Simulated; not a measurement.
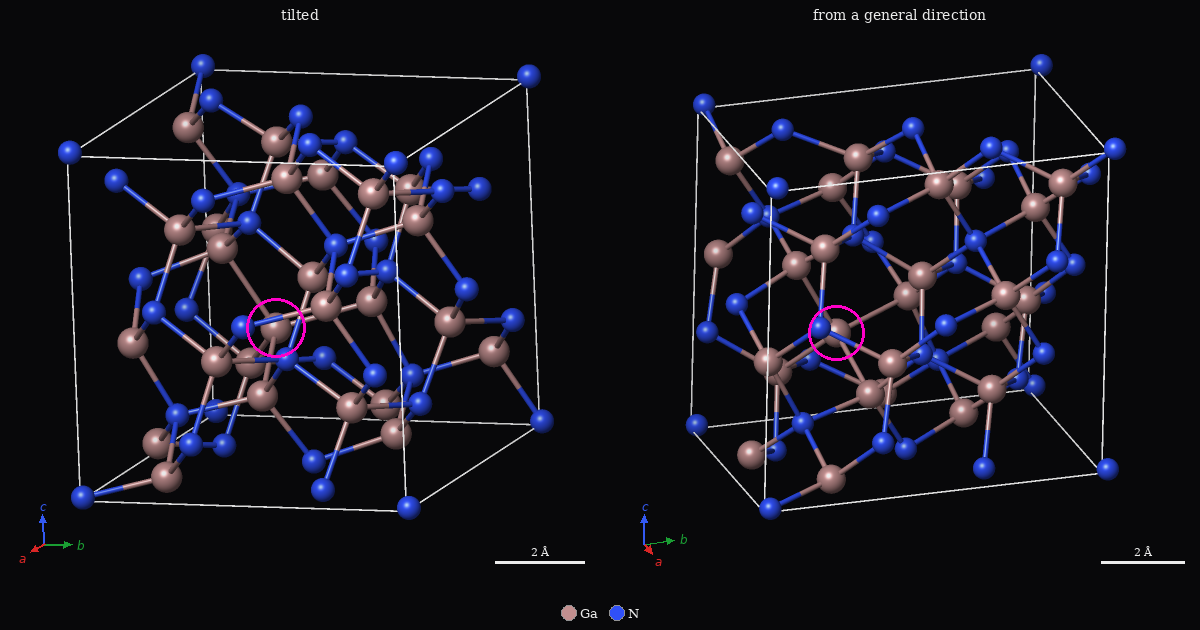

The figure gives a ball-and-stick picture of the atoms, viewed slightly off an axis and from a general direction. The parallelepiped is the supercell. The host is GaN, in a cell of 48 sites, and the cell carries a charge of -1. A ring marks the defect's site.

**What imperfection does the supercell contain?**

Gallium on a nitrogen site (an antisite). It is bonded to four Ga in a tetrahedral arrangement at about 2.2 Å.

Method used: DFT PBE, scalar-relativistic, plane waves, PAW. It ran with a plane-wave cutoff of 420 eV, a 3×3×3 sampling of the Brillouin zone, Gaussian smearing of 0.01 eV, collinear spins.

**Is there a net spin in the supercell?**

Yes, a net moment of 1.0 μB per cell in this solution, though bands are partly filled on the k-mesh, so it needn't be a moment of the defect.

The atoms were relaxed in the host's cell with DFT PBE, scalar-relativistic, plane waves, PAW.

A run of the PBE relaxation behind this (48 atoms in its input) took 9.6 min on 4 threads of Arm Neoverse V1, with a peak memory of 3.7 GiB. The machine was shared with other jobs. The program was a development build.
